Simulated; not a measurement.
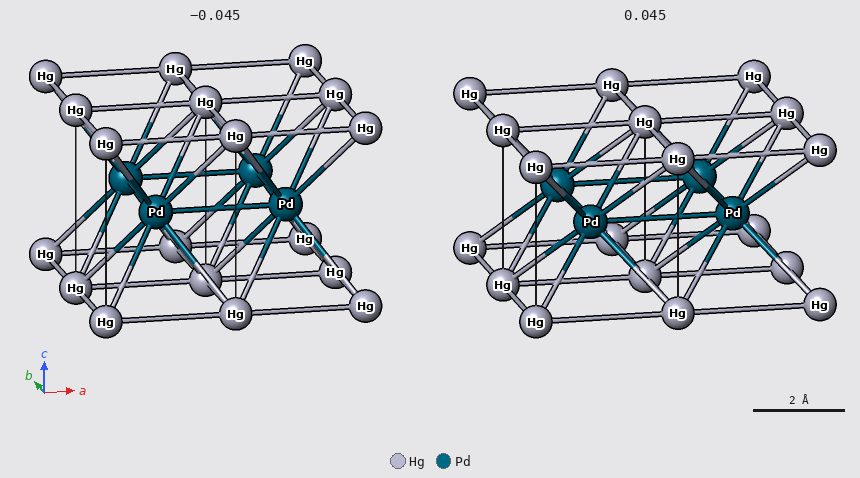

A crystal of HgPd (set up in P4/mmm), under biaxial strain in the a–b plane (c relaxed, atoms fixed by symmetry), with energies (extrapolated to zero smearing) counted from the relaxed crystal, which is the row at zero. The picture shows the first and the last member. The picture is a ball-and-stick view of the cell of the calculation, repeated 2 × 2 × 1 with one cell outlined, seen slightly off an axis.

Computed with an electronic-structure code: DFT PBE, scalar-relativistic, plane waves, PAW. (plane-wave cutoff 420 eV; k-point mesh 14 × 14 × 12; occupations gaussian; smearing width 0.1 eV; no spin polarisation; force threshold 0.008 eV/Å)

| strain | energy (meV/atom) | a (Å) | c (Å) |
| --- | --- | --- | --- |
| −0.045 | 30.18 | 2.932 | 4.053 |
| −0.03 | ? | ? | ? |
| −0.015 | 2.73 | 3.024 | 3.896 |
| 0.0 | 0.00 | 3.070 | 3.817 |
| 0.015 | 2.06 | 3.116 | 3.721 |
| 0.03 | 4.53 | 3.163 | 3.624 |
| 0.045 | 8.31 | 3.209 | 3.517 |

Q: Estimate the missing row from the others, and compare with the calculation.

A: A parabola through three neighbouring rows (−0.045, −0.015, 0.0) gives, with Lagrange weights, (0.3333)(30.18) + (1.0000)(2.73) + (−0.3333)(0.00) = 12.79 meV/atom. The calculation gives 12.41 meV/atom (a = 2.978 Å, c = 3.974 Å). The estimate is 0.38 meV/atom too high. From the first member to the last: Hg–Hg 2.932 → 3.209 Å, Pd–Pd 2.932 → 3.209 Å, Hg–Pd 2.899 → 2.870 Å.

The whole series:

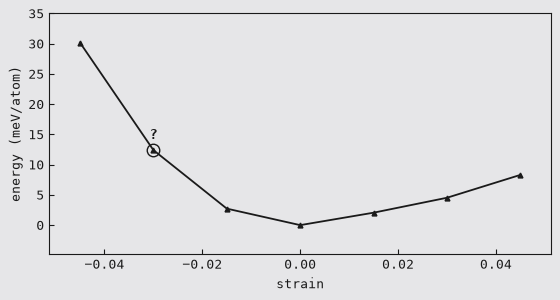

Wall time of the runs with 2 atoms in the input, where recorded: PBE single point, 10 s; PBE cell relaxation (6 runs), 21 to 36 s each. They ran on one thread (processor not recorded). This isn't a like-for-like benchmark. The program was a development build.
